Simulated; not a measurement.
# Geometry relaxation, with input and output: Si14H5 (part 1 of 4)

The run: geometry relaxation of Si14H5 (slab, 19 atoms in the cell). Method and program: DFT LDA, scalar-relativistic, plane waves, PAW, spin-polarised.

The structure derives from an entry of the Crystallography Open Database. The input holds or restrains some coordinates. Forces given for the steps count only the free coordinates. Figures and captions count atoms from 1; the log counts them from 0 in places.

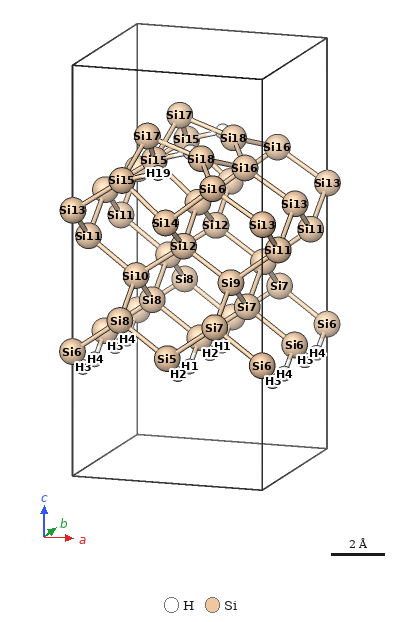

Fig. 1: The structure as given in the input (ball-and-stick view of the 1 × 2 repeat of the cell, with the vacuum cut short, seen slightly off an axis; atoms are numbered from 1 in the order of the input). An atom can appear more than once, as a periodic image.

The input:
```yaml
crystal:
  lattice:
    - [7.6395369087, 0.0, 0.0]
    - [0.0, 3.8197684544, 0.0]
    - [0.0, 0.0, 28.06327853]
  atoms:
    - { symbol: H, position: [0.5, 0.6815029459, 0.30288692] }
    - { symbol: H, position: [0.5, 0.3184970541, 0.30288692] }
    - { symbol: H, position: [0.0, 0.3184970541, 0.30288692] }
    - { symbol: H, position: [0.0, 0.6815029459, 0.30288692] }
    - { symbol: Si, position: [0.5, 0.0, 0.3335435662] }
    - { symbol: Si, position: [0.0, 0.0, 0.3335435662] }
    - { symbol: Si, position: [0.75, 0.0, 0.3816666708] }
    - { symbol: Si, position: [0.25, 0.0, 0.3816666708] }
    - { symbol: Si, position: [0.75, 0.5, 0.4297897754] }
    - { symbol: Si, position: [0.25, 0.5, 0.4297897754] }
    - { symbol: Si, position: [-0.0007496382, 0.5, 0.4801942665] }
    - { symbol: Si, position: [0.5003481639, 0.5, 0.4756298834] }
    - { symbol: Si, position: [0.00265467, 0.0, 0.5300082959] }
    - { symbol: Si, position: [0.4907053528, 0.0, 0.5221800762] }
    - { symbol: Si, position: [0.2609936836, 0.0, 0.5767866317] }
    - { symbol: Si, position: [0.7387060042, 0.0, 0.5747287256] }
    - { symbol: Si, position: [0.3098414888, 0.5, 0.6251697344] }
    - { symbol: Si, position: [0.5930632873, 0.5, 0.5992402701] }
    - { symbol: H, position: [0.4514523881, 0.0, 0.5909613293], spin: 1.0 }
basis:
  ecutwfc: 420
kpoints:
  mp_grid: { grid: [4, 8, 1] }
hamiltonian:
  xc: lda
scf:
  occupations: { method: gaussian, width: 0.05 }
output:
  forces: true
  eigenvalues: true
  populations: true
  write_density: true
  write_potential: true
  elf: true
  volumetric_format: npy
magnetization:
  spin_polarized: true
relax:
  adjacent_minimum: "off"
  f_tol: 0.03
  max_steps: 70
  constraints: [{ sites: [0, 1, 2, 3, 4, 5, 6, 7, 8, 9] }]
efield:
  axis: 3
  dipole_correction: true
```

Machine: 2 threads of Intel Xeon @ 2.90GHz (Ice Lake), 12 GiB of memory available, shared host.

Launch command:
```bash
dft run input.yaml --threads 2 --pin off --max-ram 5120MiB --backend cpu --events-out ev --progress --plain --runs-dir out
```

What the program printed:
```
Engine: dft, x86_64-unknown-linux-gnu
Pseudopotentials: kind: paw
Pseudopotential: H, paw, valence charge 1, recommended cutoff 420 eV (normal), H.paw
Pseudopotential: Si, paw, valence charge 4, recommended cutoff 420 eV (normal), Si.paw
Functional definition: SPW92
  exchange = slater_x
  correlation = pw_c
Crystal: 19 atoms, lattice volume = 818.922 Å³
Basis set: ecut = 420 eV, 16025 PW (Γ)
Bands: 50, of which v1, the nominal top of the filled ones, is band 31 counted from 1 (30 counted from 0)
Symmetry: 2 space group operations
k-points: 15 of 32 (time reversal used)
Non-local potential: H, projectors of the file, l = 0: 2, l = 1: 1
Non-local potential: Si, projectors of the file, l = 0: 2, l = 1: 2, l = 2: 2
PAW form: soft (Blöchl's): semilocal exchange-correlation on the pseudo side does not see the compensation charge
PAW frozen core: Si, regenerated for the run's functional, and the local potential with it (the file was generated under x = pbe(κ = 0.804, μ = 0.2195149727645171), c = pbe(β = 0.06672455060314922))
PAW one-centre angular grid: H, 110 points (default); XC on 64 Gauss nodes
PAW one-centre angular grid: Si, 110 points (default); XC on 64 Gauss nodes
Initial density: superposition of atomic densities (neutral atoms: chi_scale 0, normalization atom)
Starting moments: Σ|m| = 1 μB on 1 of 19 sites
Initial wavefunctions: pseudopotential atomic-orbital guess
Functional: x = slater, c = lda
SCF iter   1: F=—  HF=-8596.703404 eV  |F-HF|=—  |Δ(HF+E_count)|=         —  Δρ=1.84e-2 (↑1.67e-2 ↓1.84e-2)  dr2=1.14e1  dr2_m=1.88e-1  M=0.537 μB ∫|m|=0.566 μB  β_m=0.30  ethr=3.10e-3  p=-0.000 e·Å  D=-1.60e-7 V/Å  ΔV_dip=0.00 eV  dr2_dipole=1.09e-1  V_vac-E_F(+/−)=6.81/6.81 eV  ⟨swp⟩=9.5  Hψ=9614  notcnv=0  defer=75
efield: sawtooth ramp at fractional position 0.9140 (placed from the atoms, in the widest stretch of the axis that holds none; the zero of the levels goes with the place), width 0.1000; the density the first Hamiltonian is built on has a dipole p = -0.000 e·Å; the dipole correction subtracts the counter field D = -1.60e-7 V/Å, which shifts the + side's vacuum level by +0.00 eV against the − side's; the planar-averaged density in the ramp window peaks in size at 1.3e-6 e/Å³
preconditioner: auto → Resta (q_TF=auto, 1.770 Å⁻¹)  ε∞=2.4  [insulator: Δε(μ)=0.052 eV  Ē_g=8.608 eV  σ=0.050 eV  W_gap=0.51  n_scr=60 (ndim 8)  ℏωp=10.1 eV  f_vac=0.554  D(μ)=2.47/eV (n_scr^D=6)  ε∞_Penn≈2.4  vacuum switching on, ρ_ref=5.4e-3 e/Å³]
spin=Collinear: Resta preconditioning applied to the charge; magnetization (m = ρ↑ − ρ↓) channel mixes plain (no charge-response kernel on spin).
SCF iter   2: F=—  HF=-8594.728336 eV  |F-HF|=—  |Δ(HF+E_count)|=    1.98e0  Δρ=1.25e-2 (↑1.14e-2 ↓1.25e-2)  dr2=4.50e0  dr2_m=1.26e-1  M=0.443 μB ∫|m|=0.459 μB  β_m=0.30  ethr=3.10e-3  p=0.121 e·Å  D=2.66e-2 V/Å  ΔV_dip=-0.75 eV  dr2_dipole=7.53e-2  V_vac-E_F(+/−)=5.73/6.48 eV  ⟨swp⟩=3.7  Hψ=2835  notcnv=0  defer=403  κ⁻¹=1.0e0(r=1)
SCF iter   3: F=—  HF=-8593.706474 eV  |F-HF|=—  |Δ(HF+E_count)|=    1.02e0  Δρ=6.59e-3 (↑6.38e-3 ↓6.59e-3)  dr2=1.66e0  dr2_m=7.69e-2  M=0.440 μB ∫|m|=0.456 μB  β_m=0.30  ethr=3.10e-3  p=-0.062 e·Å  D=-1.37e-2 V/Å  ΔV_dip=0.39 eV  dr2_dipole=1.69e-1  V_vac-E_F(+/−)=5.47/5.09 eV  ⟨swp⟩=3.3  Hψ=2251  notcnv=0  defer=402  κ⁻¹=9.6e-1(r=2)
SCF iter   4: F=—  HF=-8593.408816 eV  |F-HF|=—  |Δ(HF+E_count)|=   2.98e-1  Δρ=3.66e-3 (↑3.66e-3 ↓3.25e-3)  dr2=2.28e-1  dr2_m=5.34e-2  M=0.345 μB ∫|m|=0.357 μB  β_m=0.30  ethr=2.73e-3  p=0.022 e·Å  D=4.89e-3 V/Å  ΔV_dip=-0.14 eV  dr2_dipole=2.95e-2  V_vac-E_F(+/−)=4.91/5.05 eV  ⟨swp⟩=1.7  Hψ=1763  notcnv=0  defer=396  κ⁻¹=4.3e-2(r=3)
SCF iter   5: F=—  HF=-8593.390244 eV  |F-HF|=—  |Δ(HF+E_count)|=   1.86e-2  Δρ=2.23e-3 (↑2.23e-3 ↓2.13e-3)  dr2=2.37e-2  dr2_m=3.15e-2  M=0.331 μB ∫|m|=0.342 μB  β_m=0.30  ethr=3.74e-4  p=-0.053 e·Å  D=-1.16e-2 V/Å  ΔV_dip=0.33 eV  dr2_dipole=1.40e-5  V_vac-E_F(+/−)=4.92/4.59 eV  ⟨swp⟩=3.2  Hψ=2177  notcnv=0  defer=395  κ⁻¹=8.8e-3(r=4)
SCF iter   6: F=—  HF=-8593.407624 eV  |F-HF|=—  |Δ(HF+E_count)|=   1.74e-2  Δρ=1.71e-3 (↑1.71e-3 ↓1.71e-3)  dr2=6.82e-3  dr2_m=2.05e-2  M=0.284 μB ∫|m|=0.294 μB  β_m=0.30  ethr=3.89e-5  p=-0.062 e·Å  D=-1.36e-2 V/Å  ΔV_dip=0.38 eV  dr2_dipole=2.57e-4  V_vac-E_F(+/−)=4.90/4.52 eV  ⟨swp⟩=2.3  Hψ=1935  notcnv=0  defer=395  κ⁻¹=1.0e-3(r=5)
SCF iter   7: F=—  HF=-8593.420313 eV  |F-HF|=—  |Δ(HF+E_count)|=   1.27e-2  Δρ=1.36e-3 (↑1.33e-3 ↓1.36e-3)  dr2=1.63e-3  dr2_m=1.32e-2  M=0.245 μB ∫|m|=0.254 μB  β_m=0.30  ethr=1.12e-5  p=-0.073 e·Å  D=-1.61e-2 V/Å  ΔV_dip=0.45 eV  dr2_dipole=1.44e-5  V_vac-E_F(+/−)=4.89/4.44 eV  ⟨swp⟩=2.1  Hψ=2225  notcnv=0  defer=395  κ⁻¹=1.1e-4(r=6)
SCF iter   8: F=—  HF=-8593.428487 eV  |F-HF|=—  |Δ(HF+E_count)|=   8.17e-3  Δρ=1.09e-3 (↑1.06e-3 ↓1.09e-3)  dr2=2.32e-4  dr2_m=8.66e-3  M=0.208 μB ∫|m|=0.218 μB  β_m=0.70  ethr=2.67e-6  p=-0.080 e·Å  D=-1.77e-2 V/Å  ΔV_dip=0.50 eV  dr2_dipole=9.81e-7  V_vac-E_F(+/−)=4.89/4.39 eV  ⟨swp⟩=2.0  Hψ=2040  notcnv=0  defer=395
Mixer restart at iter 8: flushing history
spin-set hold released at iteration 8 (site moments contracting): the magnetisation degrees of freedom join the quasi-Newton model from the next iteration; the mixer history was flushed
SCF iter   9: F=—  HF=-8593.438003 eV  |F-HF|=—  |Δ(HF+E_count)|=   9.52e-3  Δρ=6.37e-4 (↑5.77e-4 ↓6.37e-4)  dr2=3.88e-4  dr2_m=2.74e-3  M=0.139 μB ∫|m|=0.147 μB  β_m=0.58  ethr=3.80e-7  p=-0.080 e·Å  D=-1.76e-2 V/Å  ΔV_dip=0.50 eV  dr2_dipole=2.31e-5  V_vac-E_F(+/−)=4.89/4.39 eV  ⟨swp⟩=3.0  Hψ=2900  notcnv=0  defer=395  κ⁻¹=1.0e0(r=1)
density mixer auto → broyden: no gap read (density of states about μ 0.37 of a free-electron gas's, 60 screened modes)
SCF iter  10: F=—  HF=-8593.442533 eV  |F-HF|=—  |Δ(HF+E_count)|=   4.53e-3  Δρ=1.53e-4 (↑1.52e-4 ↓1.53e-4)  dr2=4.96e-4  dr2_m=1.64e-4  M=0.056 μB ∫|m|=0.061 μB  β_m=0.57  ethr=3.80e-7  p=-0.084 e·Å  D=-1.85e-2 V/Å  ΔV_dip=0.52 eV  dr2_dipole=1.57e-4  V_vac-E_F(+/−)=4.89/4.37 eV  ⟨swp⟩=3.1  Hψ=2867  notcnv=0  defer=395  κ⁻¹=3.2e-1(r=2)
SCF iter  11: F=—  HF=-8593.442861 eV  |F-HF|=—  |Δ(HF+E_count)|=   3.28e-4  Δρ=9.40e-5 (↑9.32e-5 ↓9.40e-5)  dr2=3.56e-5  dr2_m=6.21e-5  M=0.035 μB ∫|m|=0.039 μB  β_m=0.60  ethr=3.80e-7  p=-0.081 e·Å  D=-1.79e-2 V/Å  ΔV_dip=0.50 eV  dr2_dipole=2.75e-6  V_vac-E_F(+/−)=4.88/4.38 eV  ⟨swp⟩=2.0  Hψ=2188  notcnv=0  defer=395  κ⁻¹=3.4e-2(r=3)
SCF iter  12: F=—  HF=-8593.443093 eV  |F-HF|=—  |Δ(HF+E_count)|=   2.32e-4  Δρ=6.10e-5 (↑5.94e-5 ↓6.10e-5)  dr2=1.11e-5  dr2_m=2.57e-5  M=0.023 μB ∫|m|=0.025 μB  β_m=0.96  ethr=3.69e-8  p=-0.082 e·Å  D=-1.80e-2 V/Å  ΔV_dip=0.51 eV  dr2_dipole=5.71e-8  V_vac-E_F(+/−)=4.89/4.38 eV  ⟨swp⟩=28.9  Hψ=18984  notcnv=0  κ⁻¹=4.9e-3(r=4)
SCF iter  13: F=—  HF=-8593.443295 eV  |F-HF|=—  |Δ(HF+E_count)|=   2.01e-4  Δρ=1.03e-5 (↑9.14e-6 ↓1.03e-5)  dr2=2.54e-6  dr2_m=4.85e-7  M=0.004 μB ∫|m|=0.004 μB  β_m=1.20  ethr=1.81e-8  p=-0.082 e·Å  D=-1.81e-2 V/Å  ΔV_dip=0.51 eV  dr2_dipole=2.62e-7  V_vac-E_F(+/−)=4.88/4.38 eV  ⟨swp⟩=18.3  Hψ=15945  notcnv=0  κ⁻¹=5.0e-4(r=5)
iter 14 did not close the SCF: its close was put off for the exchange–correlation potential of the local minority spin (scf_convergence_deferred on its scf_iter line)
SCF iter  14: F=-8593.443310 eV  HF=-8593.443307 eV  |F-HF|=3.22e-6  |Δ(HF+E_count)|=   1.26e-5  Δρ=3.08e-6 (↑3.08e-6 ↓3.01e-6)  dr2=5.13e-7  dr2_m=2.97e-9  M=0.000 μB ∫|m|=0.000 μB  β_m=0.61  ethr=4.17e-9  p=-0.082 e·Å  D=-1.81e-2 V/Å  ΔV_dip=0.51 eV  dr2_dipole=2.39e-9  V_vac-E_F(+/−)=4.88/4.38 eV  ⟨swp⟩=14.8  Hψ=12856  notcnv=0  κ⁻¹=7.1e-5(r=6)
SCF iter  15: F=—  HF=-8593.443310 eV  |F-HF|=—  |Δ(HF+E_count)|=   2.88e-6  Δρ=2.33e-6 (↑2.09e-6 ↓2.33e-6)  dr2=1.33e-7  dr2_m=2.23e-8  M=-0.001 μB ∫|m|=0.001 μB  β_m=0.51  ethr=8.41e-10  p=-0.082 e·Å  D=-1.81e-2 V/Å  ΔV_dip=0.51 eV  dr2_dipole=1.78e-10  V_vac-E_F(+/−)=4.88/4.38 eV  ⟨swp⟩=10.3  Hψ=10290  notcnv=0  κ⁻¹=1.0e-5(r=7)
SCF iter  16: F=-8593.443310 eV  HF=-8593.443310 eV  |F-HF|=1.79e-8  |Δ(HF+E_count)|=   4.18e-7  Δρ=1.19e-6 (↑1.19e-6 ↓1.02e-6)  dr2=2.76e-8  dr2_m=7.21e-9  M=-0.000 μB ∫|m|=0.000 μB  ethr=2.18e-10  p=-0.082 e·Å  D=-1.81e-2 V/Å  ΔV_dip=0.51 eV  dr2_dipole=1.46e-9  V_vac-E_F(+/−)=4.88/4.38 eV  ⟨swp⟩=11.2  Hψ=9438  notcnv=0
WARN: the starting moments were not kept: the SCF closed with an absolute magnetisation of 3.5e-4 μB, where they sum to 1 μB in size (1 site). That is at most 0.1 of that sum. Measured as dr2_m measures the in/out step, that magnetisation stands 6.5e-9 eV from none, at or under the dr2_threshold of 2.3e-5 eV: it is no larger than a step whose dr2_m would equal this threshold. The system may hold no moment; this SCF shows only that its start led to no more than that. To try another start: raise the starting moments (crystal.atoms[].spin, magnetization.per_species, magnetization.initial_magnetization, or on a non-collinear deck that types none of these the spinor_matrix: blocks that start its atoms; where the total moment is fixed, keep their sum and leave initial_magnetization as it is; typed ones take the place of any that the run laid by itself, positive ones on a crystal's lanthanoids without a Hubbard term where scf.initial_density.shell_occupations: [] is typed) or, if the notice of its spin-set hold's release reads "site moments contracting" or "site moments show no strong build", lengthen the hold (scf.mixing.spin_hold: { on: { confirm: 4 } }). Each may lead to a state that holds a moment. A second SCF, from the converged charge density, with the starting moments and any scf.initial_density.shell_occupations laid on it anew, would have followed, and was not run: the deck does not ask for one (magnetization.retry_lost_moments is false, the default). To let it run, set magnetization.retry_lost_moments: true and run the deck again, where that key's refused combinations let it; where memory then withholds it, that run's warning says so.
SCF 1 converged in 16 iterations: F = -8593.443310 eV  dr2 = 2.76e-8
  greatest PAW one-centre occupation: 0.694 electrons in one spin orbital (limit 2), on the Si atom at site 16 (counted from 0), in its partial waves of l = 0
relax step   1: F+E_penalty+E_count = -8593.44331043 eV  Δ(F+E_penalty+E_count) = +0.000e0 eV  max|allowed force component| = 1.537e0 eV/Å  Δτ_max = 0.0000 Å  (16 SCF iters, dr2 threshold 2.25e-5 eV, accepted)
Initial density: handed on by an earlier stage of this run
Starting moments: Σ|m| = 1 μB on 1 of 19 sites; this step starts from the density that it was given
Initial wavefunctions: those handed on with the density
iter 1 solved again at ethr=5.13e-5 eV; its pass at ethr=3.10e-3 eV (dr2=3.13e-2 eV) is discarded
```
